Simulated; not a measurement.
# ZrTiN2 (R-3m): equation of state, part 2 of 2

Earlier steps stand in the parts before.

## 5. Single point, PBE, 10.98 Å³/atom

Contents of input.yaml:

```yaml
crystal:
  lattice:
    - [1.5739121241, 0.9086985885, 5.1181518042]
    - [-1.5739121241, 0.9086985885, 5.1181518042]
    - [0.0, -1.8173971771, 5.1181518042]
  atoms:
    - { symbol: Zr, position: [0.5, 0.5, 0.5] }
    - { symbol: Ti, position: [0.0, 0.0, 0.0] }
    - { symbol: "N", position: [0.256326, 0.256326, 0.256326] }
    - { symbol: "N", position: [0.743674, 0.743674, 0.743674] }
hamiltonian:
  xc: pbe
  pseudopotentials: { kind: paw }
kpoints:
  mp_grid: { grid: [10, 10, 10] }
scf:
  occupations: { method: fermi_dirac, width: 0.05 }
output:
  forces: true
  stress: true
  eigenvalues: true
  write_density: true
  write_potential: true
  elf: true
  volumetric_format: npy
```

Potentials or basis: built-in PAW.

The run is started by

```
> dft run input.yaml --threads 2 --pin off --max-ram 5120MiB --backend cpu --events-out ev --progress --plain --runs-dir out
```

The program printed:

```text
Warning: RAYON_NUM_THREADS=2 ignored (pool sized by the plan → 2); use --threads N
basis.fft_grid_basis auto: the FFT boxes are laid along the combinations [[1, -1, 0], [0, 1, 0], [0, -1, 1]] of the cell's own vectors, 3.148, 5.431 and 3.148 Å long. The dense box has 24×40×24 points. Along the cell's own vectors, as sized, it would have 40×40×40, 2.78 times as many. Of the 12 symmetry operations that the crystal satisfies within crystal.symmetry.tolerance (time reversal apart; of a slab, those that keep its plane) the dense box along the cell's own vectors carries 12, and the one as laid loses 8 of those. basis.fft_grid_basis: typed keeps the cell's own vectors: state it where this run's energies or levels are differenced outside the engine with another run's, or held beside a run that keeps those vectors. Those combinations have planes normal to reciprocal vector 3, as the cell's own vectors have. Each planar average written beside output.write_density, output.write_potential has a row for each plane of the box: 24. The volumetric files lie along those combinations, not along the cell's own vectors: a cube or XSF file states them, and fields.json those of NumPy files.
Engine: dft, aarch64-unknown-linux-gnu
Pseudopotentials: kind: paw
Pseudopotential: Zr, paw, valence charge 12, recommended cutoff 420 eV (normal), Zr.paw
Pseudopotential: Ti, paw, valence charge 12, recommended cutoff 420 eV (normal), Ti.paw
Pseudopotential: N, paw, valence charge 5, recommended cutoff 420 eV (normal), N.paw
Functional definition: PBE
  parameter kappa = 0.804
  parameter beta = 0.06672455060314922
  exchange = pbe_x(kappa = kappa, mu = beta*pi^2/3)
  correlation = pbe_c(beta = beta)
Crystal: 4 atoms, lattice volume = 43.920 Å³
Basis set: ecut = 420 eV, 845 PW (Γ), FFT grids on a1−a2, a2, −a2+a3, exchange–correlation on 48×80×48 points (8 copies of the dense FFT grid, shifted against one another)
Bands: 21, of which v1, the nominal top of the filled ones, is band 17 counted from 1 (16 counted from 0)
Symmetry: 12 space group operations
Space group: R-3m (ITA 166), of the structure as read, at distance tolerance 3.5e-5 Å
k-points: 116 of 1000
Non-local potential: Zr, projectors of the file, l = 0: 3, l = 1: 2, l = 2: 2, l = 3: 2
Non-local potential: Ti, projectors of the file, l = 0: 3, l = 1: 2, l = 2: 3, l = 3: 1
Non-local potential: N, projectors of the file, l = 0: 2, l = 1: 2, l = 2: 1
PAW form: soft (Blöchl's): semilocal exchange-correlation on the pseudo side does not see the compensation charge
PAW one-centre angular grid: Zr, 590 points (default); XC on 64 Gauss nodes
PAW one-centre angular grid: Ti, 590 points (default); XC on 64 Gauss nodes
PAW one-centre angular grid: N, 110 points (default); XC on 64 Gauss nodes
Initial density: superposition of atomic densities (neutral atoms: chi_scale 0, normalization atom), corrected by the library's trained network
Initial wavefunctions: pseudopotential atomic-orbital guess
Functional: x = pbe(κ = 0.804, μ = 0.2195149727645171), c = pbe(β = 0.06672455060314922)
SCF iter   1: F=—  HF=-7458.230913 eV  |F-HF|=—  |Δ(HF+E_count)|=         —  Δρ=3.03e-3  dr2=1.13e-2  ethr=1.77e-3  ⟨swp⟩=4.6  Hψ=10364  notcnv=0
preconditioner: auto → Kerker (q_TF=auto, 2.614 Å⁻¹)  [metal: Δε(μ)=0.021 eV  Ē_g=8.362 eV  σ=0.050 eV  W_gap=0.11  n_scr=16 (ndim 8)  ℏωp=23.8 eV  f_vac=0.000  D(μ)=1.34/eV (n_scr^D=8)]
SCF iter   2: F=—  HF=-7458.229661 eV  |F-HF|=—  |Δ(HF+E_count)|=   1.25e-3  Δρ=1.69e-3  dr2=3.72e-3  ethr=3.31e-5  ⟨swp⟩=1.1  Hψ=3373  notcnv=0
SCF iter   3: F=—  HF=-7458.229354 eV  |F-HF|=—  |Δ(HF+E_count)|=   3.08e-4  Δρ=2.78e-4  dr2=5.03e-5  ethr=1.10e-5  ⟨swp⟩=1.4  Hψ=2555  notcnv=0
SCF iter   4: F=—  HF=-7458.229345 eV  |F-HF|=—  |Δ(HF+E_count)|=   9.03e-6  Δρ=7.56e-5  dr2=4.46e-6  ethr=1.48e-7  ⟨swp⟩=2.0  Hψ=3322  notcnv=0
SCF iter   5: F=—  HF=-7458.229344 eV  |F-HF|=—  |Δ(HF+E_count)|=   8.50e-7  Δρ=2.48e-5  dr2=4.00e-7  ethr=1.31e-8  ⟨swp⟩=2.0  Hψ=3463  notcnv=0
SCF iter   6: F=-7458.229344 eV  HF=-7458.229344 eV  |F-HF|=4.11e-9  |Δ(HF+E_count)|=   6.70e-8  Δρ=6.32e-6  dr2=1.59e-8  ethr=2.94e-10  ⟨swp⟩=8.1  Hψ=14657  notcnv=0
SCF 1 converged in 6 iterations: F = -7458.229344 eV  dr2 = 1.59e-8
SCF converged after 6 iterations
Free energy (F): -7458.229344 eV
Harris-Foulkes:  -7458.229344 eV  (|F-HF|=4.11e-9)
Internal energy: -7458.217587 eV  (E = F + TS)
E sigma→0 (E₀):  -7458.223465 eV
Entropy (-TS):   -0.011757 eV (-2.939 meV/atom)
Fermi energy:    17.052370 eV
--- Per-component energies (eV) ---
  E_band       = -127.433188
  E_kinetic    = 871.790670
  E_local      = -1457.369037  (includes V_loc(G=0)·N_el)
  E_nonlocal   = 174.465238
  E_hartree    = 520.765069
  E_xc         = -383.488110
  E_vxc        = -471.401424  (∫ρ·V_xc dr)
  E_paw        = -4254.113857  (= ΣΔE_a)
  E_vpaw       = -286.449910  (= ΣTr[D̂ρ^β])
  E_aug_tail   = 0.000306  (compensation charges beyond the density's cutoff)
  E_ewald      = -2930.267866
  E_smearing   = -0.011757  (= −TS)
  E_closure    = 0.000000  (closes the sum)
  Σ components = -7458.229344   (vs F -7458.229344, Δ=0.00e0)
--- Forces (eV/Å), atoms counted from 1 ---
  atom   1  Zr    -0.00000000     0.00000000     0.00000000
  atom   2  Ti     0.00000000     0.00000000     0.00000000
  atom   3  N      0.00000000     0.00000000    -0.20268147
  atom   4  N     -0.00000000    -0.00000000     0.20268147
  max |Σ_I F_I| component: 2.89e-19 eV/Å
--- Stress (GPa, compression-positive) ---
       -2.965593       0.000000      -0.000000
        0.000000      -2.965593      -0.000000
       -0.000000      -0.000000      -2.384259
  P = ⅓ Tr σ = -2.7718 GPa (-27.718 kbar)
--- Band table (eV; the first three rows and the last of 116) ---
  k-point 0: bands = ["-40.8084", "-32.3909", "-17.1249", "-16.9447", "-16.9447", "-10.6833", "-10.0306", "-10.0306", "0.5381", "2.8890", "9.4047", "11.6062", "11.6062", "14.7586", "14.7586", "14.8362", "16.5562", "16.5562", "16.5809", "18.0237", "18.0237"]
  k-point 1: bands = ["-40.8051", "-32.3786", "-17.1173", "-16.9744", "-16.9511", "-10.6616", "-10.1425", "-10.0530", "0.7099", "2.7684", "9.6471", "11.6934", "11.7062", "13.7750", "14.3758", "14.3775", "16.4887", "16.9963", "17.0363", "18.2489", "18.6040"]
  k-point 2: bands = ["-40.7962", "-32.3462", "-17.0975", "-17.0510", "-16.9677", "-10.6042", "-10.4234", "-10.1108", "1.1441", "2.5065", "10.2091", "11.8914", "11.9113", "12.2817", "13.5940", "13.7500", "16.3276", "17.7373", "17.8730", "18.3587", "18.8063"]
  k-point 115: bands = ["-40.8083", "-32.3918", "-17.1087", "-16.9447", "-16.9447", "-10.7355", "-10.0313", "-10.0313", "1.5864", "1.6501", "11.5740", "11.7015", "12.5847", "12.5847", "12.8500", "12.8500", "17.3893", "17.3893", "17.5690", "17.8256", "18.3718"]
```

v_z.tsv:

```text
# z_ang	v_es[eV]	v_tot[eV]
# format = dft-planar-average/11
# xc	pbe
# density_cutoff_ev	1680
# datasets	Zr=:simpson_from_first_knot:soft	Ti=:simpson_from_first_knot:soft	N=:simpson_from_first_knot:soft
# lattice	1.573912124	0.908698589	5.118151804
# lattice	-1.573912124	0.908698589	5.118151804
# lattice	0.000000000	-1.817397177	5.118151804
# sites	4
# site	40	0.000000000	-0.000000000	7.677227706
# site	22	0.000000000	0.000000000	0.000000000
# site	7	0.000000000	-0.000000000	3.935746138
# site	7	0.000000000	-0.000000000	11.418709275
0.000000	9.300688e0	-2.962063e0
0.226302	9.017288e0	-3.236777e0
0.452604	8.335056e0	-3.897303e0
0.678905	7.502199e0	-4.715849e0
0.905207	6.667049e0	-5.562643e0
1.131509	5.922362e0	-6.339729e0
[... 16 lines left out ...]
4.978640	8.335056e0	-3.897303e0
5.204942	9.017288e0	-3.236777e0
```

Run time: 3.1 s. Hardware: 2 threads of Arm Neoverse V2, shared host; peak memory 0.4 GiB.

What came out:

* Free energy: -7458.2293 eV
* Pressure: -2.8 GPa
* Largest force: 0.203 eV/Å
* Band gap on the k mesh: none (metal or under the smearing width)

Caveat: the pressure holds a Pulay correction of +0.4 GPa for the finite cutoff.

## 6. Single point, PBE, 11.20 Å³/atom (volume scaled by 1.02)

input.yaml, as its differences from that of step 5:

```diff
@@ -2,5 +2,5 @@
   lattice:
-    - [1.5739121241, 0.9086985885, 5.1181518042]
-    - [-1.5739121241, 0.9086985885, 5.1181518042]
-    - [0.0, -1.8173971771, 5.1181518042]
+    - [1.584335687, 0.9147166353, 5.1520478371]
+    - [-1.584335687, 0.9147166353, 5.1520478371]
+    - [0.0, -1.8294332708, 5.1520478371]
   atoms:
@@ -21,5 +21 @@
   eigenvalues: true
-  write_density: true
-  write_potential: true
-  elf: true
-  volumetric_format: npy
```

Potentials or basis: built-in PAW.

The run is started by

```
> dft run input.yaml --threads 2 --pin off --max-ram 5120MiB --backend cpu --events-out ev --progress --plain --runs-dir out
```

It took 2.1 s on 2 threads of Arm Neoverse V2, shared host; peak memory 0.4 GiB.

It converged, with:

```
Free energy            : -7458.2010 eV
Pressure               : -7.5 GPa
Largest force          : 0.246 eV/Å
Band gap on the k mesh : none (metal or under the smearing width)
```

Caveat: the pressure holds a Pulay correction of +0.4 GPa for the finite cutoff.

## 7. Single point, PBE, 11.42 Å³/atom (volume scaled by 1.04)

input.yaml, as its differences from that of step 6:

```diff
@@ -2,5 +2,5 @@
   lattice:
-    - [1.584335687, 0.9147166353, 5.1520478371]
-    - [-1.584335687, 0.9147166353, 5.1520478371]
-    - [0.0, -1.8294332708, 5.1520478371]
+    - [1.5946238693, 0.9206565202, 5.1855036306]
+    - [-1.5946238693, 0.9206565202, 5.1855036306]
+    - [0.0, -1.8413130405, 5.1855036306]
   atoms:
@@ -21 +21,5 @@
   eigenvalues: true
+  write_density: true
+  write_potential: true
+  elf: true
+  volumetric_format: npy
```

The run is started by

```
> dft run input.yaml --threads 2 --pin off --max-ram 5120MiB --backend cpu --events-out ev --progress --plain --runs-dir out
```

Wall time 3.2 s (2 threads of Arm Neoverse V2, shared host); peak memory 0.41 GiB.

It converged, with:

- Free energy: -7458.1484 eV
- Pressure: -11.7 GPa
- Largest force: 0.285 eV/Å
- Band gap on the k mesh: none (metal or under the smearing width)

Caveat: the pressure holds a Pulay correction of +0.4 GPa for the finite cutoff.

## 8. Single point, PBE, 11.64 Å³/atom (volume scaled by 1.06)

input.yaml, as its differences from that of step 7:

```diff
@@ -2,5 +2,5 @@
   lattice:
-    - [1.5946238693, 0.9206565202, 5.1855036306]
-    - [-1.5946238693, 0.9206565202, 5.1855036306]
-    - [0.0, -1.8413130405, 5.1855036306]
+    - [1.6047809831, 0.9265207326, 5.2185332067]
+    - [-1.6047809831, 0.9265207326, 5.2185332067]
+    - [0.0, -1.8530414652, 5.2185332067]
   atoms:
@@ -21,5 +21 @@
   eigenvalues: true
-  write_density: true
-  write_potential: true
-  elf: true
-  volumetric_format: npy
```

The run is started by

```
> dft run input.yaml --threads 2 --pin off --max-ram 5120MiB --backend cpu --events-out ev --progress --plain --runs-dir out
```

Run time: 2.2 s. Hardware: 2 threads of Arm Neoverse V2, shared host; peak memory 0.41 GiB.

It converged, with:

| Property | Result |
| --- | --- |
| Free energy | -7458.0740 eV |
| Pressure | -15.4 GPa |
| Largest force | 0.321 eV/Å |
| Band gap on the k mesh | none (metal or under the smearing width) |

Caveat: the pressure holds a Pulay correction of +0.4 GPa for the finite cutoff.

## 9. Equation of state, PBE

Potentials or basis: built-in PAW.

This step only gathers the single runs of the series.

What came out:

- Equilibrium volume: 10.86 Å³/atom
- Bulk modulus at fixed shape and positions: 259 GPa
- Pressure derivative of the bulk modulus: 4.3

Energy against volume, from the lowest point:
| volume (Å³/atom) | energy (meV/atom) |
| --- | --- |
| 10.321 | 22.88 |
| 10.541 | 7.25 |
| 10.760 | 0.00 |
| 10.980 | 0.29 |
| 11.200 | 7.36 |
| 11.419 | 20.51 |
| 11.639 | 39.13 |

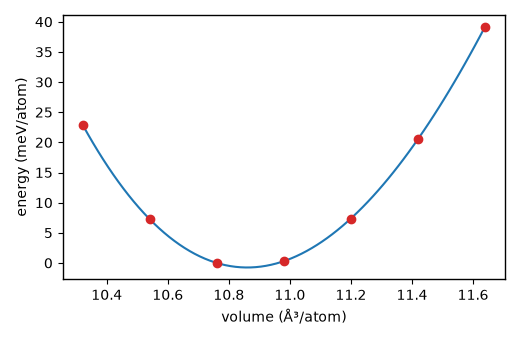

Energy against volume with the fitted curve.

Caveat: the cell was scaled at fixed shape and fractional positions, which overstates the stiffness of a crystal with free parameters, most of all of layers and chains.
